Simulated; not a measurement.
Ti3Si: geometry relaxation (part 2 of 2)

Ti3Si (P6₃/mmc, 8 atoms in the cell); DFT PBEsol, scalar-relativistic, plane waves, PAW, no spin polarisation; cutoff 420 eV, 6×6×8 k-mesh, Fermi–Dirac smearing of 0.15 eV. The structure derives from a Materials Project entry. It belongs to a series of runs on one base structure; here: cell and atoms relaxed tightly for response.

Geometry of the input (Å; fractional positions):
```
5.5838  0.0000  0.0000
-2.7919  4.8357  0.0000
0.0000  0.0000  4.4732
Ti 0.3432  0.1716  0.7500
Ti 0.8284  0.1716  0.7500
Ti 0.8284  0.6568  0.7500
Ti 0.6568  0.8284  0.2500
Ti 0.1716  0.8284  0.2500
Ti 0.1716  0.3432  0.2500
Si 0.3333  0.6667  0.7500
Si 0.6667  0.3333  0.2500
```

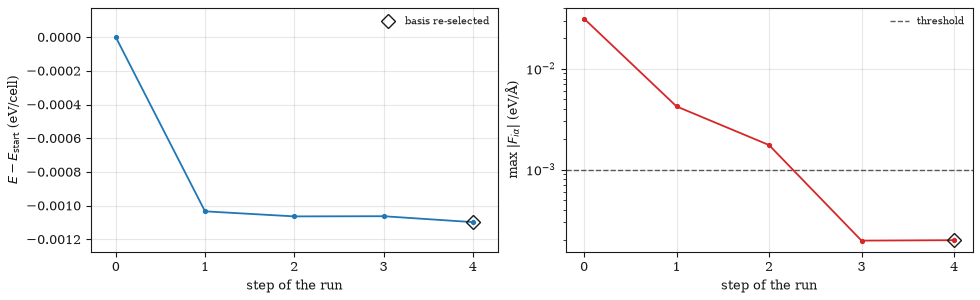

**Figure 1.** Progress of the relaxation, step by step (the first geometry is step 0 here and step 1 in the log). The atoms keep their places relative to the cell (all moves are under 0.005 Å). The energy falls by 1.1 meV per cell of the calculation in 3 geometry steps. The largest force component goes from 0.031 to 0.0002 eV/Å. The pressure goes from 0.30 to 0.00 GPa. A last SCF at the same geometry on a re-selected plane-wave basis shifts the energy by next to nothing (0.0 meV per cell of the calculation).

```
basis re-selected at this cell: Δ(F+E_penalty+E_count) = -3.496e-5 eV, ΔP = +0.000 GPa vs the last step (what re-selecting the basis moved, of the pressure what is left beyond the Pulay correction that the steps carried, after the strain that the cell walked since its last selection, with what the two solves' SCF thresholds leave and, on support functions, any second-order correction that the steps lacked; it is no measure of the basis error at this ecutwfc). This SCF's stress stands 2.33e-3 GPa from its target on what of the cell is left free (relax.cell.stress_tol is 1.00e-2 GPa) and its largest allowed force component is 2.00e-4 eV/Å (relax.f_tol is 1.00e-3 eV/Å): within both
SCF converged after 10 iterations
Free energy (F): -16090.775250 eV
Harris-Foulkes:  -16090.775250 eV  (|F-HF|=1.82e-12)
Internal energy: -16090.205945 eV  (E = F + TS)
E sigma→0 (E₀):  -16090.490598 eV
Entropy (-TS):   -0.569305 eV (-71.163 meV/atom)
Fermi energy:    14.060377 eV
--- Per-component energies (eV) ---
  E_band       = -815.870460
  E_kinetic    = 1731.790221
  E_local      = -5129.916071  (includes V_loc(G=0)·N_el)
  E_nonlocal   = 108.993292
  E_hartree    = 2169.067386
  E_xc         = -696.837718
  E_vxc        = -832.453463  (∫ρ·V_xc dr)
  E_paw        = -7135.681486  (= ΣΔE_a)
  E_vpaw       = -1032.419901  (= ΣTr[D̂ρ^β])
  E_aug_tail   = 0.000690  (compensation charges beyond the density's cutoff)
  E_ewald      = -7138.521687
  E_core_change = 0.899427  (= ΣΔE_core)
  E_smearing   = -0.569305  (= −TS)
  E_closure    = -0.000000  (closes the sum)
  Σ components = -16090.775250   (vs F -16090.775250, Δ=0.00e0)
--- Forces (eV/Å), atoms counted from 1 ---
  atom   1  Ti    -0.00017351    -0.00010018     0.00000000
  atom   2  Ti     0.00017351    -0.00010018     0.00000000
  atom   3  Ti     0.00000000     0.00020036     0.00000000
  atom   4  Ti     0.00017351     0.00010018     0.00000000
  atom   5  Ti    -0.00017351     0.00010018     0.00000000
  atom   6  Ti    -0.00000000    -0.00020036     0.00000000
  atom   7  Si    -0.00000000     0.00000000     0.00000000
  atom   8  Si     0.00000000    -0.00000000     0.00000000
  max |Σ_I F_I| component: 1.62e-17 eV/Å
--- Stress (GPa, compression-positive) ---
       -0.001304      -0.000000       0.000000
        0.000000      -0.001304       0.000000
        0.000000       0.000000       0.002331
  P = ⅓ Tr σ = -0.0001 GPa (-0.001 kbar)
--- Band table (eV; the first three rows and the last of 35) ---
  k-point 0: bands = ["-42.3131", "-42.1745", "-42.1697", "-42.1697", "-42.1037", "-42.1037", "-19.0174", "-19.0025", "-18.8540", "-18.8540", "-18.8429", "-18.7725", "-18.7725", "-18.7314", "-18.7314", "-18.5805", "-18.4249", "-18.4249", "-18.3474", "-18.3441", "-18.2259", "-18.2259", "-18.2184", "-18.2184", "4.3290", "6.3440", "10.4811", "10.8195", "10.8195", "11.1366", "11.1366", "11.3007", "11.8768", "12.2448", "12.3269", "12.3269", "12.6848", "12.6848", "13.3802", "13.8472", "14.5678", "14.5678", "14.6262", "14.6731", "14.6731", "15.8938", "15.8938", "16.0139", "16.2442"]
  k-point 1: bands = ["-42.3079", "-42.1798", "-42.1672", "-42.1672", "-42.1062", "-42.1062", "-19.0149", "-18.9976", "-18.8921", "-18.8921", "-18.8305", "-18.7952", "-18.7952", "-18.6776", "-18.6776", "-18.5716", "-18.4163", "-18.4163", "-18.3693", "-18.3533", "-18.2260", "-18.2260", "-18.2194", "-18.2194", "4.4327", "6.3001", "10.5565", "10.8490", "10.8490", "10.9186", "11.2547", "11.2547", "11.7008", "12.3940", "12.3940", "12.5439", "12.5439", "12.5844", "13.4283", "13.9398", "14.5112", "14.5112", "14.7094", "14.7094", "14.7225", "15.8763", "15.9356", "15.9356", "16.1384"]
  k-point 2: bands = ["-42.2929", "-42.1950", "-42.1600", "-42.1600", "-42.1133", "-42.1133", "-19.0082", "-18.9892", "-18.9379", "-18.9379", "-18.8480", "-18.8480", "-18.7892", "-18.5872", "-18.5872", "-18.5464", "-18.4308", "-18.4033", "-18.4033", "-18.3793", "-18.2268", "-18.2268", "-18.2221", "-18.2221", "4.7237", "6.1687", "10.3651", "10.4848", "10.9452", "10.9452", "11.5843", "11.5843", "11.6588", "12.2161", "12.2161", "12.5738", "12.5738", "13.0245", "13.5141", "14.0642", "14.3601", "14.3601", "14.6716", "14.6716", "15.0052", "15.5813", "15.9236", "15.9236", "15.9252"]
  k-point 34: bands = ["-42.2074", "-42.2074", "-42.1738", "-42.1738", "-42.1367", "-42.1367", "-18.9253", "-18.9253", "-18.8429", "-18.8429", "-18.7645", "-18.7645", "-18.6383", "-18.6383", "-18.6365", "-18.6365", "-18.4969", "-18.4969", "-18.3863", "-18.3863", "-18.3658", "-18.3658", "-18.2629", "-18.2629", "6.1525", "6.1525", "9.2738", "9.2738", "10.3285", "10.3285", "11.7746", "11.7746", "12.0946", "12.0946", "13.3987", "13.3987", "13.4666", "13.4666", "13.6563", "13.6563", "14.4413", "14.4413", "14.7553", "14.7553", "14.8812", "14.8812", "15.3805", "15.3805", "15.7285"]
--- Relaxed structure (4 steps of the walk, 4 accepted, 1 SCFs on fresh bases) ---
  F+E_penalty+E_count = -16090.77525043 eV   max|allowed force component| = 2.004e-4 eV/Å   (the final SCF, on the basis selected at the relaxed cell)
  cell:  # Å, volume = 121.0146 Å³
    - [5.5798487606068825, -2.8847022331000073e-11, 0.0]
    - [-2.7899243802784586, 4.832290775975098, 0.0]
    - [0.0, 0.0, 4.488098061508234]
  atoms:
    - { symbol: Ti, position: [0.3426840011455642, 0.17134200057278215, 0.7500000000000001] }
    - { symbol: Ti, position: [0.8286579994272179, 0.1713420005727821, 0.7500000000000001] }
    - { symbol: Ti, position: [0.8286579994272177, 0.6573159988544357, 0.7500000000000001] }
    - { symbol: Ti, position: [0.6573159988544356, 0.8286579994272179, 0.25] }
    - { symbol: Ti, position: [0.17134200057278204, 0.828657999427218, 0.25] }
    - { symbol: Ti, position: [0.17134200057278207, 0.34268400114556424, 0.25] }
    - { symbol: Si, position: [0.3333333333333333, 0.6666666666666667, 0.7500000000000001] }
    - { symbol: Si, position: [0.6666666666666666, 0.33333333333333337, 0.25] }
```

Trajectory as extended XYZ (Å, eV, eV/Å), 5 frames, from step=1 to step=5
```
8
Lattice="5.5838 0.0000 0.0000 -2.7919 4.8357 0.0000 0.0000 0.0000 4.4732" Properties=species:S:1:pos:R:3:forces:R:3 step=1 energy=-16090.77415 pressure_GPa=0.30
Ti    1.4372    0.8298    3.3549   -0.0272  -0.0157   0.0000
Ti    4.1466    0.8298    3.3549    0.0272  -0.0157   0.0000
Ti    2.7919    3.1762    3.3549    0.0000   0.0314   0.0000
Ti    1.3547    4.0060    1.1183    0.0272   0.0157   0.0000
Ti   -1.3547    4.0060    1.1183   -0.0272   0.0157   0.0000
Ti    0.0000    1.6595    1.1183    0.0000  -0.0314   0.0000
Si    0.0000    3.2238    3.3549    0.0000   0.0000   0.0000
Si    2.7919    1.6119    1.1183    0.0000   0.0000   0.0000
8
Lattice="5.5808 0.0000 0.0000 -2.7904 4.8331 0.0000 0.0000 0.0000 4.4891" Properties=species:S:1:pos:R:3:forces:R:3 step=2 energy=-16090.77519 pressure_GPa=-0.08
Ti    1.4341    0.8280    3.3668    0.0037   0.0021   0.0000
Ti    4.1467    0.8280    3.3668   -0.0037   0.0021   0.0000
Ti    2.7904    3.1772    3.3668    0.0000  -0.0042   0.0000
Ti    1.3563    4.0052    1.1223   -0.0037  -0.0021   0.0000
Ti   -1.3563    4.0052    1.1223    0.0037  -0.0021   0.0000
Ti    0.0000    1.6559    1.1223    0.0000   0.0042   0.0000
Si    0.0000    3.2221    3.3668    0.0000   0.0000   0.0000
Si    2.7904    1.6110    1.1223    0.0000   0.0000   0.0000
8
Lattice="5.5796 0.0000 0.0000 -2.7898 4.8321 0.0000 0.0000 0.0000 4.4881" Properties=species:S:1:pos:R:3:forces:R:3 step=3 energy=-16090.77522 pressure_GPa=0.01
Ti    1.4339    0.8279    3.3660    0.0015   0.0009   0.0000
Ti    4.1457    0.8279    3.3660   -0.0015   0.0009   0.0000
Ti    2.7898    3.1763    3.3660    0.0000  -0.0018   0.0000
Ti    1.3559    4.0042    1.1220   -0.0015  -0.0009   0.0000
Ti   -1.3559    4.0042    1.1220    0.0015  -0.0009   0.0000
Ti    0.0000    1.6557    1.1220    0.0000   0.0018   0.0000
Si    0.0000    3.2214    3.3660    0.0000   0.0000   0.0000
Si    2.7898    1.6107    1.1220    0.0000   0.0000   0.0000
8
Lattice="5.5798 0.0000 0.0000 -2.7899 4.8323 0.0000 0.0000 0.0000 4.4881" Properties=species:S:1:pos:R:3:forces:R:3 step=4 energy=-16090.77521 pressure_GPa=-0.00
Ti    1.4341    0.8280    3.3661   -0.0002  -0.0001   0.0000
Ti    4.1458    0.8280    3.3661    0.0002  -0.0001   0.0000
Ti    2.7899    3.1763    3.3661    0.0000   0.0002   0.0000
Ti    1.3558    4.0043    1.1220    0.0002   0.0001   0.0000
Ti   -1.3558    4.0043    1.1220   -0.0002   0.0001   0.0000
Ti    0.0000    1.6559    1.1220    0.0000  -0.0002   0.0000
Si    0.0000    3.2215    3.3661    0.0000   0.0000   0.0000
Si    2.7899    1.6108    1.1220    0.0000   0.0000   0.0000
8
Lattice="5.5798 0.0000 0.0000 -2.7899 4.8323 0.0000 0.0000 0.0000 4.4881" Properties=species:S:1:pos:R:3:forces:R:3 step=5 energy=-16090.77525 pressure_GPa=-0.00
Ti    1.4341    0.8280    3.3661   -0.0002  -0.0001   0.0000
Ti    4.1458    0.8280    3.3661    0.0002  -0.0001   0.0000
Ti    2.7899    3.1763    3.3661    0.0000   0.0002   0.0000
Ti    1.3558    4.0043    1.1220    0.0002   0.0001   0.0000
Ti   -1.3558    4.0043    1.1220   -0.0002   0.0001   0.0000
Ti    0.0000    1.6559    1.1220    0.0000  -0.0002   0.0000
Si    0.0000    3.2215    3.3661    0.0000   0.0000   0.0000
Si    2.7899    1.6108    1.1220    0.0000   0.0000   0.0000
```

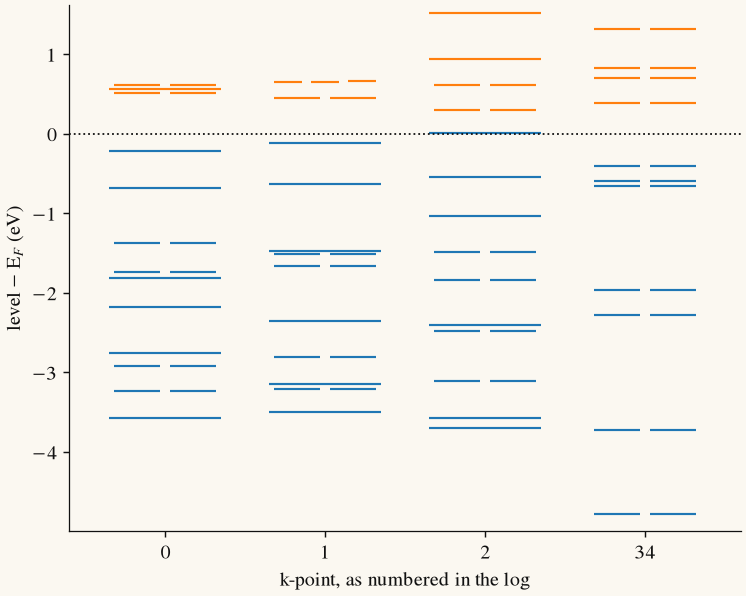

**Figure 2.** Kohn–Sham levels near the Fermi level (dotted) at the few k-points that the log prints; levels within 0.02 eV of each other stand side by side. The system is metallic on the full mesh.

Key numbers

| quantity | value |
| --- | --- |
| outcome | converged |
| space group (tolerance 0.01 Å) | P6₃/mmc (194) |
| electrons treated | 80 |
| free energy | −16090.7753 eV |
| Fermi energy | 14.060 eV |
| gap on the k-point mesh | none (metallic) |
| pressure | 0.00 GPa |
| final volume | 121.01 Å³ |
| largest force (length of the vector) at the end | under 0.001 eV/Å |
| final cell | a = 5.580 Å, b = 5.580 Å, c = 4.488 Å, α = 90.00°, β = 90.00°, γ = 120.00° |
| wall time | 20 s (CPU time 76 s) |
| peak memory | 0.58 GiB |

Remarks

Results are sensitive to the k-point mesh.
